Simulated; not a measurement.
K7I8: several calculations on one system

## 1. Relaxation

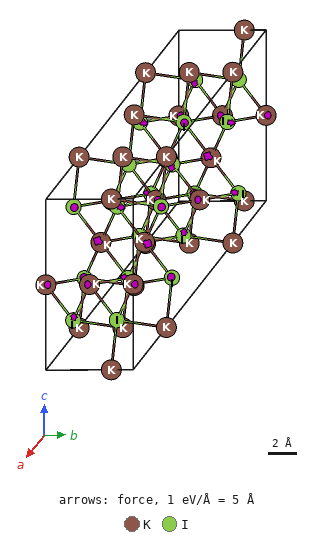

Starting geometry of a defect cell of composition K₇I₈ (cell charge −1) with the computed forces as purple arrows. The picture is a ball-and-stick view of the conventional cell (2 times the calculation's cell) (origin shifted), seen from a free direction. Lengths and directions refer to the drawn axes.

Case: K vacancy after atom 4 has jumped, atoms relaxed.

Level of theory: DFT PBE, scalar-relativistic, plane waves, PAW. (plane-wave cutoff 420 eV; k-point mesh 4 × 4 × 4; occupations gaussian; smearing width 0.05 eV; no spin polarisation; atoms relaxed in a fixed cell; force threshold 0.02 eV/Å; at most 50 steps)

What follows when this structure is relaxed?

Answer. It isn't relaxed: the largest force vector, on K atoms, is 0.16 eV/Å. The atoms end up moving mostly along the starting forces (cosine between the two patterns 0.87). The largest moves, 0.27 Å, are those of K atoms. By element the largest moves are K 0.27 Å, I 0.18 Å. The cell stays as it was. Some distances before and after: I–K 3.596 → 3.746 Å, I–K 3.596 → 3.502 Å, I–K 3.598 → 3.527 Å, I–K 3.598 → 3.628 Å. Among the angles between lasting bonds that change: I–K–I 180.0° → 170.3°, I–K–I 87.4° → 96.4°, I–K–I 87.4° → 94.4°. The energy falls by 0.101 eV per cell of the calculation in 3 geometry steps. Largest force component: 0.15 eV/Å at the start, 0.0074 eV/Å at the end. Cost: 120 s on 4 threads of Intel(R) Xeon(R) Platinum 8488C (Sapphire Rapids), on a shared host, peak memory 2.9 GiB.

Limits of the set-up: the cell is charged, on a uniform background, and energies carry no finite-size correction.

## 2. Relaxation

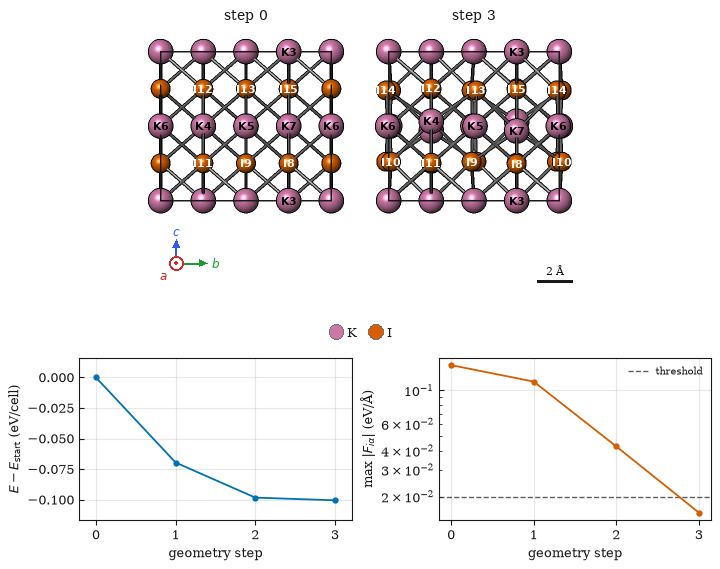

First and last geometry of a relaxation of a defect cell of composition K$_{7}$I$_{8}$ (cell charge −1), with the history of the run. Style: ball-and-stick. Shown: the conventional cell (2 times the calculation's cell) (origin shifted), along the a axis. Lengths and directions refer to the drawn axes.

Case: K vacancy, atoms relaxed.

The calculation used an electronic-structure code, DFT PBE, scalar-relativistic, plane waves, PAW. Settings: plane-wave cutoff 420 eV; k-point mesh 4 × 4 × 4; occupations gaussian; smearing width 0.05 eV; no spin polarisation; atoms relaxed in a fixed cell; force threshold 0.02 eV/Å; at most 50 steps.

### Read the history and describe the run.

It converged. After 3 geometry steps the energy has fallen by 0.100 eV per cell of the calculation. The largest force component goes from 0.15 to 0.016 eV/Å. The largest moves, 0.28 Å, are those of K atoms. Largest moves by element: K 0.28 Å, I 0.18 Å. The lattice vectors keep their values. Some distances before and after: I–K 3.596 → 3.765 Å, I–K 3.596 → 3.503 Å, I–K 3.598 → 3.540 Å, I–K 3.598 → 3.633 Å. Bond angles that change, for instance: I–K–I 180.0° → 170.0°, I–K–I 87.4° → 96.6°, I–K–I 87.4° → 94.6°. The run took 2.1 min on 4 threads of Intel(R) Xeon(R) Platinum 8488C (Sapphire Rapids) (shared host), peak memory 3 GiB.

Limits of the set-up: the cell is charged, on a uniform background, and energies carry no finite-size correction.

## 3. Path

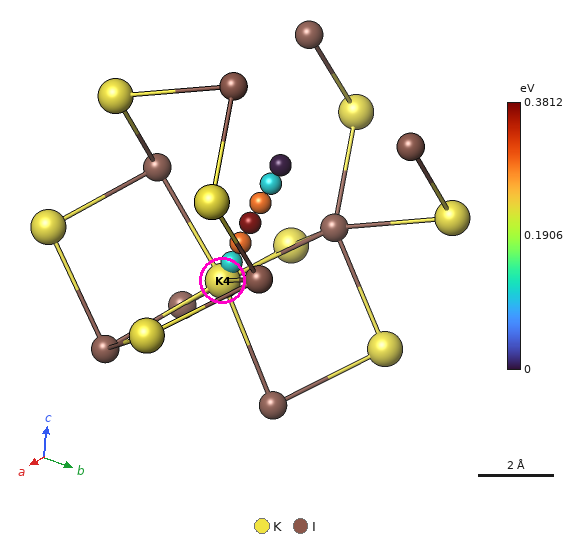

A nudged-elastic-band calculation for a defect cell of composition K$_{7}$I$_{8}$ (cell charge −1) with a K vacancy (15 atoms in the cell). Images are numbered from 0 (start) to 6 (end). The start is drawn whole; smaller spheres mark the moving atoms (K) in the later images, joined by lines and coloured by the energy of the image relative to the start. Style: ball-and-stick. Shown: the atoms within 5.5 Å of the middle of the path, slightly off an axis. The moving atom is ringed, with any periodic copies. Bonds to atoms that aren't drawn are left out.

Theory: DFT PBE, scalar-relativistic, plane waves, PAW. Settings: plane-wave cutoff 420 eV; k-point mesh 4 × 4 × 4; Gaussian smearing 0.05 eV; 5 movable images; no climbing image; force threshold 0.05 eV/Å; iteration limit 60.

### Describe the path and its energy.

It is a vacancy jump: a nearby atom moves into the empty site and leaves its own site empty. A K atom travels furthest, 3.79 Å from end to end, along [1 1 2], on a straight line. At the highest image its nearest neighbour (I) is 3.24 Å away, against 3.52 Å at the start, and the surrounding atoms stand up to 0.25 Å off the mean of their end positions. The two ends have nearly the same energy, and the highest point, image 3, lies 0.38 eV above the start. The band converged in 3 iterations. The largest component of the band force went from 1.2 to 0.039 eV/Å. No image climbed, so unless symmetry puts the highest image on the saddle point, the true maximum along this path can be higher.

Limits of the set-up: the cell is charged, on a uniform background, and energies carry no finite-size correction.
